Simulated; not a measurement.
Run report: Bi₂S₃, field-gradient calculation (part 1 of 2)

- system: Bi₂S₃ (20 atoms in the cell)
- method: DFT, PBE, plane-wave PAW, default files, scalar-relativistic, no spin polarisation

The structure derives from a Materials Project entry. Figures and captions count atoms from 1; the log counts them from 0 in places.

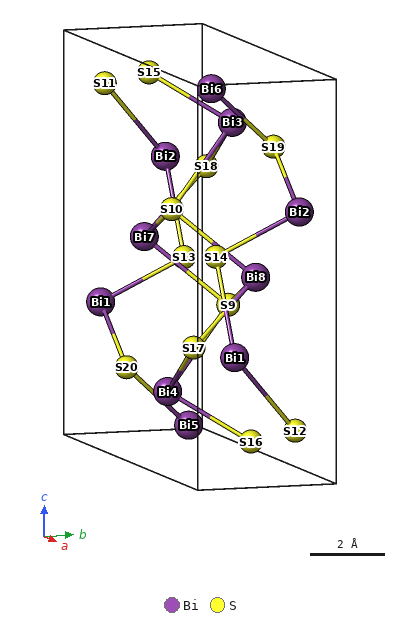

**Figure 1.** The structure (ball-and-stick view of the cell of the calculation, seen slightly off an axis; atoms are numbered from 1 in the order of the input).

### Input file
```yaml
crystal:
  lattice:
    - [11.5935907458, 0.0, 0.0]
    - [0.0, 3.99779374, 0.0]
    - [0.0, 0.0, 11.1606176657]
  atoms:
    - { symbol: Bi, position: [0.01755372, 0.25, 0.32634412] }
    - { symbol: Bi, position: [0.98244628, 0.75, 0.67365588] }
    - { symbol: Bi, position: [0.48244628, 0.75, 0.82634412] }
    - { symbol: Bi, position: [0.51755372, 0.25, 0.17365588] }
    - { symbol: Bi, position: [0.1564718, 0.75, 0.03264083] }
    - { symbol: Bi, position: [0.8435282, 0.25, 0.96735917] }
    - { symbol: Bi, position: [0.3435282, 0.25, 0.53264083] }
    - { symbol: Bi, position: [0.6564718, 0.75, 0.46735917] }
    - { symbol: S, position: [0.45179186, 0.75, 0.37124976] }
    - { symbol: S, position: [0.54820814, 0.25, 0.62875024] }
    - { symbol: S, position: [0.04820814, 0.25, 0.87124976] }
    - { symbol: S, position: [0.95179186, 0.75, 0.12875024] }
    - { symbol: S, position: [0.12159663, 0.75, 0.44355234] }
    - { symbol: S, position: [0.87840337, 0.25, 0.55644766] }
    - { symbol: S, position: [0.37840337, 0.25, 0.94355234] }
    - { symbol: S, position: [0.62159663, 0.75, 0.05644766] }
    - { symbol: S, position: [0.71064012, 0.25, 0.30865754] }
    - { symbol: S, position: [0.28935988, 0.75, 0.69134246] }
    - { symbol: S, position: [0.78935988, 0.75, 0.80865754] }
    - { symbol: S, position: [0.21064012, 0.25, 0.19134246] }
kpoints:
  mp_grid: { grid: [3, 7, 3] }
scf:
  occupations: { method: fermi_dirac, width: 0.01 }
hamiltonian:
  xc: pbe
  pseudopotentials: { kind: paw }
output:
  forces: true
  stress: true
  populations: true
  efg:
    quadrupole_moments_barn: { Bi: -0.516, S: -0.0694 }
    contact_densities: true
  write_density: true
  write_potential: true
  elf: true
  volumetric_format: npy
```

Command:
```bash
dft run input.yaml --threads 4 --pin off --max-ram 8192MiB --backend cpu --events-out ev --progress --plain --runs-dir out
```

### Log
```
Bi: output.efg is read without spin–orbit coupling, which moves field gradients at and beside such atoms by some per cent and up to a factor of two; PAW files take it under magnetization.noncollinear and magnetization.spin_orbit
Engine: dft, aarch64-unknown-linux-gnu
Pseudopotentials: kind: paw
Pseudopotential: Bi, paw, valence charge 15, recommended cutoff 420 eV (normal), Bi.paw
Pseudopotential: S, paw, valence charge 6, recommended cutoff 420 eV (normal), S.paw
Functional definition: PBE
  parameter kappa = 0.804
  parameter beta = 0.06672455060314922
  exchange = pbe_x(kappa = kappa, mu = beta*pi^2/3)
  correlation = pbe_c(beta = beta)
Crystal: 20 atoms, lattice volume = 517.281 Å³
Basis set: ecut = 420 eV, 10131 PW (Γ), exchange–correlation on 160×54×150 points (8 copies of the dense FFT grid, shifted against one another)
Bands: 116, of which v1, the nominal top of the filled ones, is band 96 counted from 1 (95 counted from 0)
Symmetry: 8 space group operations
Space group: Pnma (ITA 62), of the structure as read, at distance tolerance 8.0e-5 Å
k-points: 16 of 63
Non-local potential: Bi, projectors of the file, l = 0: 2, l = 1: 2, l = 2: 2, l = 3: 2
Non-local potential: S, projectors of the file, l = 0: 2, l = 1: 2, l = 2: 2
PAW form: soft (Blöchl's): semilocal exchange-correlation on the pseudo side does not see the compensation charge
PAW one-centre angular grid: Bi, 590 points (default); XC on 64 Gauss nodes
PAW one-centre angular grid: S, 110 points (default); XC on 64 Gauss nodes
Initial density: superposition of atomic densities (neutral atoms: chi_scale 0, normalization atom), corrected by the library's trained network
Initial wavefunctions: pseudopotential atomic-orbital guess
Functional: x = pbe(κ = 0.804, μ = 0.2195149727645171), c = pbe(β = 0.06672455060314922)
SCF iter   1: F=—  HF=-110004.296310 eV  |F-HF|=—  |Δ(HF+E_count)|=         —  Δρ=1.23e-3  dr2=7.68e-3  ethr=1.77e-3  ⟨swp⟩=6.1  Hψ=7353  notcnv=0  defer=7
preconditioner: auto → Resta (q_TF=auto, 2.313 Å⁻¹)  ε∞=3.1  [insulator: Δε(μ)=1.436 eV  Ē_g=15.735 eV  σ=0.010 eV  W_gap=1.00  n_scr=110 (ndim 8)  ℏωp=22.6 eV  f_vac=0.018  D(μ)=0.00/eV (n_scr^D=0)  ε∞_Penn≈3.1]
SCF iter   2: F=—  HF=-110004.292028 eV  |F-HF|=—  |Δ(HF+E_count)|=   4.28e-3  Δρ=6.61e-4  dr2=1.41e-3  ethr=4.00e-6  ⟨swp⟩=2.9  Hψ=3803  notcnv=0  defer=231
SCF iter   3: F=—  HF=-110004.293479 eV  |F-HF|=—  |Δ(HF+E_count)|=   1.45e-3  Δρ=3.28e-4  dr2=3.69e-4  ethr=7.35e-7  ⟨swp⟩=3.0  Hψ=3213  notcnv=0  defer=231
SCF iter   4: F=—  HF=-110004.294195 eV  |F-HF|=—  |Δ(HF+E_count)|=   7.17e-4  Δρ=7.54e-5  dr2=4.01e-5  ethr=1.92e-7  ⟨swp⟩=2.0  Hψ=2588  notcnv=0  defer=231
SCF iter   5: F=—  HF=-110004.294379 eV  |F-HF|=—  |Δ(HF+E_count)|=   1.83e-4  Δρ=2.91e-5  dr2=9.02e-6  ethr=2.09e-8  ⟨swp⟩=3.0  Hψ=3159  notcnv=0  defer=231
SCF iter   6: F=—  HF=-110004.294388 eV  |F-HF|=—  |Δ(HF+E_count)|=   9.35e-6  Δρ=1.21e-5  dr2=1.66e-6  ethr=4.70e-9  ⟨swp⟩=2.0  Hψ=2477  notcnv=0  defer=231
SCF iter   7: F=—  HF=-110004.294389 eV  |F-HF|=—  |Δ(HF+E_count)|=   1.13e-6  Δρ=4.76e-6  dr2=1.90e-7  ethr=8.65e-10  ⟨swp⟩=2.0  Hψ=2461  notcnv=0  defer=231
SCF iter   8: F=-110004.294389 eV  HF=-110004.294389 eV  |F-HF|=2.47e-9  |Δ(HF+E_count)|=   2.10e-7  Δρ=1.98e-6  dr2=1.60e-8  ethr=5.21e-11  ⟨swp⟩=15.2  Hψ=15346  notcnv=0
SCF 1 converged in 8 iterations: F = -110004.294389 eV  dr2 = 1.60e-8
  greatest PAW one-centre occupation: 0.990 electrons in one spin orbital (limit 2), on the Bi atom at site 7 (counted from 0), in its partial waves of l = 2
```

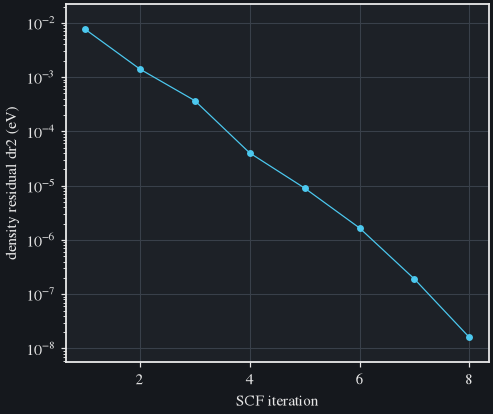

**Figure 2.** Convergence of the self-consistent field: density residual dr2 against the SCF iteration. The residual falls at every step.

```
SCF converged after 8 iterations
Free energy (F): -110004.294389 eV
Harris-Foulkes:  -110004.294389 eV  (|F-HF|=2.47e-9)
Internal energy: -110004.294389 eV  (E = F + TS)
E sigma→0 (E₀):  -110004.294389 eV
Fermi energy:    8.030832 eV
--- Per-component energies (eV) ---
  E_band       = -979.133545
  E_kinetic    = 3682.780645
  E_local      = -14702.020104  (includes V_loc(G=0)·N_el)
  E_nonlocal   = 4843.078421
  E_hartree    = 4875.215834
  E_xc         = -2378.287901
  E_vxc        = -2204.691500  (∫ρ·V_xc dr)
  E_paw        = -92507.070210  (= ΣΔE_a)
  E_vpaw       = -2348.718365  (= ΣTr[D̂ρ^β])
  E_aug_tail   = -0.003414  (compensation charges beyond the density's cutoff)
  E_ewald      = -13817.987659
  E_smearing   = -0.000000  (= −TS)
  E_closure    = 0.000000  (closes the sum)
  Σ components = -110004.294389   (vs F -110004.294389, Δ=0.00e0)
--- Forces (eV/Å), atoms counted from 1 ---
  atom   1  Bi    -0.13258934     0.00000000    -0.04795053
  atom   2  Bi     0.13258934    -0.00000000     0.04795053
  atom   3  Bi     0.13258934     0.00000000    -0.04795053
  atom   4  Bi    -0.13258934    -0.00000000     0.04795053
  atom   5  Bi     0.09633447    -0.00000000    -0.09104479
  atom   6  Bi    -0.09633447     0.00000000     0.09104479
  atom   7  Bi    -0.09633447    -0.00000000    -0.09104479
  atom   8  Bi     0.09633447     0.00000000     0.09104479
  atom   9  S     -0.09487762     0.00000000    -0.06890776
  atom  10  S      0.09487762    -0.00000000     0.06890776
  atom  11  S      0.09487762     0.00000000    -0.06890776
  atom  12  S     -0.09487762    -0.00000000     0.06890776
  atom  13  S      0.10468695     0.00000000     0.09605747
  atom  14  S     -0.10468695    -0.00000000    -0.09605747
  atom  15  S     -0.10468695    -0.00000000     0.09605747
  atom  16  S      0.10468695     0.00000000    -0.09605747
  atom  17  S      0.13399429     0.00000000    -0.02384164
  atom  18  S     -0.13399429    -0.00000000     0.02384164
  atom  19  S     -0.13399429     0.00000000    -0.02384164
  atom  20  S      0.13399429    -0.00000000     0.02384164
  max |Σ_I F_I| component: 2.78e-17 eV/Å
--- Stress (GPa, compression-positive) ---
        1.337046      -0.000000      -0.000000
       -0.000000       1.359537       0.000000
       -0.000000       0.000000       1.172537
  P = ⅓ Tr σ = 1.2897 GPa (12.897 kbar)
--- PAW observables at the nuclei: V_zz in 10²¹ V/m², potentials from the cell's mean, atoms counted from 1 ---
  atom   1  Bi V_zz =   -10.998857   η = 0.7851   by run symmetry: allowed   C_q = +137.2308 MHz
            electrostatic potential = -17827.331553 V   contact ρ = 17906681.168614 e/Å³
  atom   2  Bi V_zz =   -10.998857   η = 0.7851   by run symmetry: allowed   C_q = +137.2308 MHz
            electrostatic potential = -17827.331553 V   contact ρ = 17906681.168614 e/Å³
  atom   3  Bi V_zz =   -10.998857   η = 0.7851   by run symmetry: allowed   C_q = +137.2308 MHz
            electrostatic potential = -17827.331553 V   contact ρ = 17906681.168614 e/Å³
  atom   4  Bi V_zz =   -10.998857   η = 0.7851   by run symmetry: allowed   C_q = +137.2308 MHz
            electrostatic potential = -17827.331553 V   contact ρ = 17906681.168614 e/Å³
  atom   5  Bi V_zz =   -21.863309   η = 0.1122   by run symmetry: allowed   C_q = +272.7847 MHz
            electrostatic potential = -17827.332295 V   contact ρ = 17906661.513247 e/Å³
  atom   6  Bi V_zz =   -21.863309   η = 0.1122   by run symmetry: allowed   C_q = +272.7847 MHz
            electrostatic potential = -17827.332295 V   contact ρ = 17906661.513247 e/Å³
  atom   7  Bi V_zz =   -21.863309   η = 0.1122   by run symmetry: allowed   C_q = +272.7847 MHz
            electrostatic potential = -17827.332295 V   contact ρ = 17906661.513247 e/Å³
  atom   8  Bi V_zz =   -21.863309   η = 0.1122   by run symmetry: allowed   C_q = +272.7847 MHz
            electrostatic potential = -17827.332295 V   contact ρ = 17906661.513247 e/Å³
  atom   9  S  V_zz =    +4.919343   η = 0.8150   by run symmetry: allowed   C_q = -8.2551 MHz
            electrostatic potential = -1635.515846 V   contact ρ = 19770.605245 e/Å³
  atom  10  S  V_zz =    +4.919343   η = 0.8150   by run symmetry: allowed   C_q = -8.2551 MHz
            electrostatic potential = -1635.515846 V   contact ρ = 19770.605245 e/Å³
  atom  11  S  V_zz =    +4.919343   η = 0.8150   by run symmetry: allowed   C_q = -8.2551 MHz
            electrostatic potential = -1635.515846 V   contact ρ = 19770.605245 e/Å³
  atom  12  S  V_zz =    +4.919343   η = 0.8150   by run symmetry: allowed   C_q = -8.2551 MHz
            electrostatic potential = -1635.515846 V   contact ρ = 19770.605245 e/Å³
  atom  13  S  V_zz =    -9.300704   η = 0.2732   by run symmetry: allowed   C_q = +15.6074 MHz
            electrostatic potential = -1635.630509 V   contact ρ = 19770.788172 e/Å³
  atom  14  S  V_zz =    -9.300704   η = 0.2732   by run symmetry: allowed   C_q = +15.6074 MHz
            electrostatic potential = -1635.630509 V   contact ρ = 19770.788172 e/Å³
  atom  15  S  V_zz =    -9.300704   η = 0.2732   by run symmetry: allowed   C_q = +15.6074 MHz
            electrostatic potential = -1635.630509 V   contact ρ = 19770.788172 e/Å³
  atom  16  S  V_zz =    -9.300704   η = 0.2732   by run symmetry: allowed   C_q = +15.6074 MHz
            electrostatic potential = -1635.630509 V   contact ρ = 19770.788172 e/Å³
  atom  17  S  V_zz =    -3.243520   η = 0.3960   by run symmetry: allowed   C_q = +5.4429 MHz
            electrostatic potential = -1635.549865 V   contact ρ = 19771.341328 e/Å³
  atom  18  S  V_zz =    -3.243520   η = 0.3960   by run symmetry: allowed   C_q = +5.4429 MHz
            electrostatic potential = -1635.549865 V   contact ρ = 19771.341328 e/Å³
  atom  19  S  V_zz =    -3.243520   η = 0.3960   by run symmetry: allowed   C_q = +5.4429 MHz
            electrostatic potential = -1635.549865 V   contact ρ = 19771.341328 e/Å³
  atom  20  S  V_zz =    -3.243520   η = 0.3960   by run symmetry: allowed   C_q = +5.4429 MHz
            electrostatic potential = -1635.549865 V   contact ρ = 19771.341328 e/Å³
--- Band table (eV; the first three rows and the last of 16) ---
  k-point 0: bands = ["-15.2147", "-15.2141", "-15.2098", "-15.2093", "-15.2065", "-15.2052", "-15.2035", "-15.2023", "-15.1920", "-15.1916", "-15.1881", "-15.1880", "-15.1880", "-15.1869", "-15.1843", "-15.1841", "-15.1775", "-15.1769", "-15.1764", "-15.1764", "-15.1763", "-15.1737", "-15.1720", "-15.1692", "-15.1631", "-15.1626", "-15.1623", "-15.1623", "-15.1603", "-15.1593", "-15.1562", "-15.1560", "-15.1541", "-15.1539", "-15.1492", "-15.1468", "-15.1460", "-15.1459", "-15.1441", "-15.1437", "-6.5991", "-6.2824", "-5.7821", "-5.6922", "-5.6824", "-5.3528", "-4.8031", "-4.4387", "-4.3234", "-4.1906", "-4.0541", "-4.0017", "-2.2570", "-2.0888", "-2.0282", "-1.5900", "-1.5521", "-1.5167", "-0.5299", "0.0895", "3.0668", "3.4076", "3.6545", "3.7773", "4.2634", "4.3758", "4.4437", "4.4450", "4.6533", "4.6781", "5.0657", "5.0771", "5.0778", "5.2439", "5.3684", "5.3954", "5.4425", "5.5001", "5.6861", "5.8664", "5.9426", "6.2684", "6.3240", "6.3878", "6.3896", "6.5293", "6.5346", "6.5593", "6.5877", "6.6288", "6.8037", "6.8647", "7.1152", "7.1182", "7.1463", "7.1908", "8.8268", "9.0087", "9.1813", "9.4590", "9.7499", "9.7508", "10.0307", "10.1813", "10.2848", "10.3823", "10.4079", "10.5597", "10.6637", "10.7508", "10.8332", "10.9547", "11.0411", "11.0676", "11.5752", "11.6025"]
  k-point 1: bands = ["-15.2139", "-15.2135", "-15.2109", "-15.2109", "-15.2052", "-15.2048", "-15.2034", "-15.2028", "-15.1920", "-15.1918", "-15.1882", "-15.1881", "-15.1876", "-15.1870", "-15.1841", "-15.1840", "-15.1776", "-15.1774", "-15.1768", "-15.1765", "-15.1754", "-15.1745", "-15.1710", "-15.1695", "-15.1620", "-15.1619", "-15.1619", "-15.1614", "-15.1608", "-15.1601", "-15.1587", "-15.1585", "-15.1518", "-15.1513", "-15.1497", "-15.1480", "-15.1456", "-15.1456", "-15.1443", "-15.1441", "-6.5076", "-6.3026", "-6.0409", "-5.9293", "-5.2115", "-5.1452", "-4.9361", "-4.5579", "-4.2461", "-4.1926", "-4.0685", "-4.0539", "-2.3504", "-2.1619", "-2.0263", "-1.9994", "-1.2633", "-0.9644", "-0.5793", "-0.1329", "3.1919", "3.3594", "3.4932", "3.5232", "4.2570", "4.3376", "4.3681", "4.6457", "4.7755", "4.9409", "4.9852", "4.9865", "5.1282", "5.1783", "5.4940", "5.5260", "5.6217", "5.6872", "5.6902", "5.9417", "5.9961", "6.0619", "6.2422", "6.3315", "6.4136", "6.4401", "6.4414", "6.4728", "6.5122", "6.5554", "6.8037", "6.8532", "6.9661", "6.9802", "7.1767", "7.2865", "8.7460", "8.9656", "9.5336", "9.6054", "9.7961", "9.8914", "10.0534", "10.0593", "10.0917", "10.3453", "10.4006", "10.5353", "10.6458", "10.6493", "10.8826", "10.9809", "11.0063", "11.3020", "11.6876", "11.7996"]
```

The run behind this (20 atoms in its input) took 33 s of wall time on 4 threads of Arm Neoverse V1, with a peak memory of 1.8 GiB. The host was shared, so the time is rough. The program was a development build.
